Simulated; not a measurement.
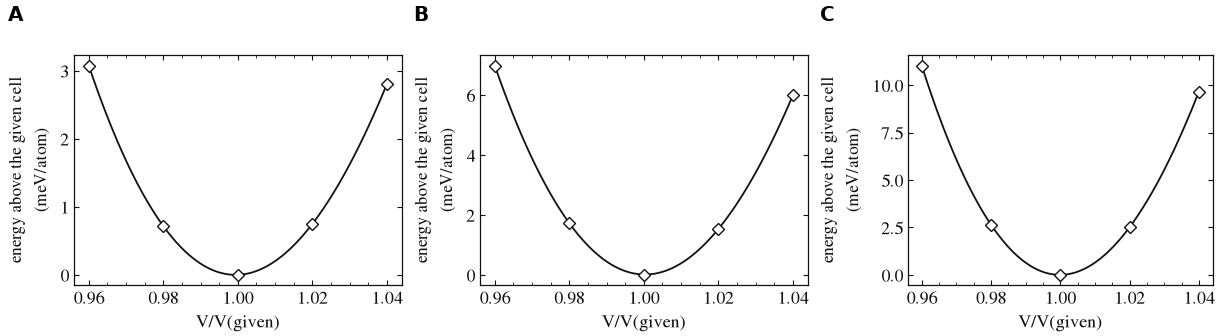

Each panel shows the energy above the given cell against V/V(given) for one of these solids: BaPb₃, Pm-3m (No. 221), 31.8 Å³/atom; LaP, Fm-3m (No. 225), 26.7 Å³/atom; NaCl, Pm-3m (No. 221), 20.5 Å³/atom.

Computed with an electronic-structure code: plane-wave density functional theory, PAW datasets, Gaussian smearing 0.05 eV: equation of state, the given cell scaled in volume with shape and atoms relaxed at each volume (as far as symmetry leaves them free); third-order Birch-Murnaghan fit. Level: PBEsol, no spin polarisation.

Match the panels to the solids.

A is NaCl (energy above the given cell from 0.00 meV/atom to 3.07 meV/atom, V0 20.48 Å³/atom, B0 28.7 GPa); B is BaPb₃ (energy above the given cell from 0.00 meV/atom to 6.98 meV/atom, V0 31.85 Å³/atom, B0 40.6 GPa); C is LaP (energy above the given cell from 0.00 meV/atom to 11.02 meV/atom, V0 26.71 Å³/atom, B0 77.3 GPa).

Cost: 15 of the runs behind this (PBEsol single point; inputs of 2 to 4 atoms) took 0.86 to 9.7 s of wall time each (median 1.3 s), on 4 threads (processor not recorded). The program was a development build.
